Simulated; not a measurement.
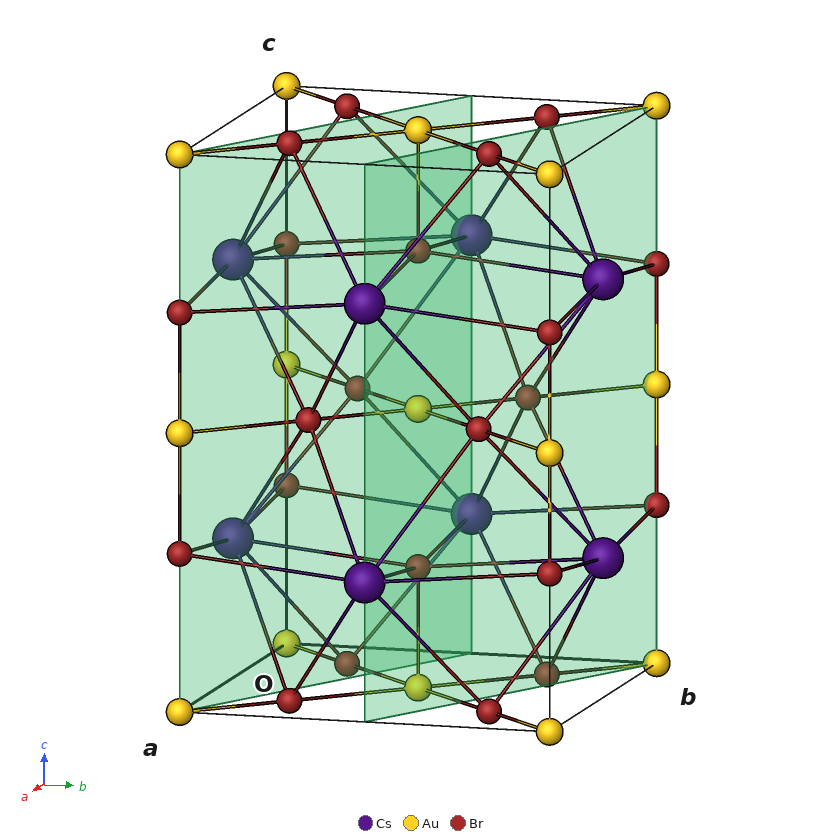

Crystal: CsAuBr3, the geometry relaxed with the program, DFT PBEsol, scalar-relativistic, plane waves, PAW. Every member of one family of equally spaced planes, hx + ky + lz = a whole number, that cuts the unit cell is shaded (one member passes through the origin O, touching the cell only at an edge or corner). Geometry calculated from the standardised cell; symmetry tolerance 0.002 Å.

a = 7.645 Å, b = 7.645 Å, c = 11.262 Å, α = 90.00°, β = 90.00°, γ = 90.00°.

Which (hkl) family is drawn?

(1 2 0); the opposite sign names the same planes. The member next to the origin meets the axes a at 1, b at 1/2, c never.

What is the spacing?

d = 3.419 Å.

Which atoms of the cell lie in these planes (within 0.03 Å)?

2 of the 4 Cs, 2 of the 4 Au, 2 of the 12 Br.

The space group is I4/mmm (No. 139). How many reflections hkl are equivalent to this one (itself included), and does it occur?

8 reflections are equivalent in the Laue class 4/mmm. The reflection is systematically absent, by the centring.

Cost: the PBEsol cell relaxation behind this (10 atoms in its input) took 93 s of wall time on 2 threads of Arm Neoverse V2, with a peak memory of 1.2 GiB. The host was shared with other jobs. The program was a development build.
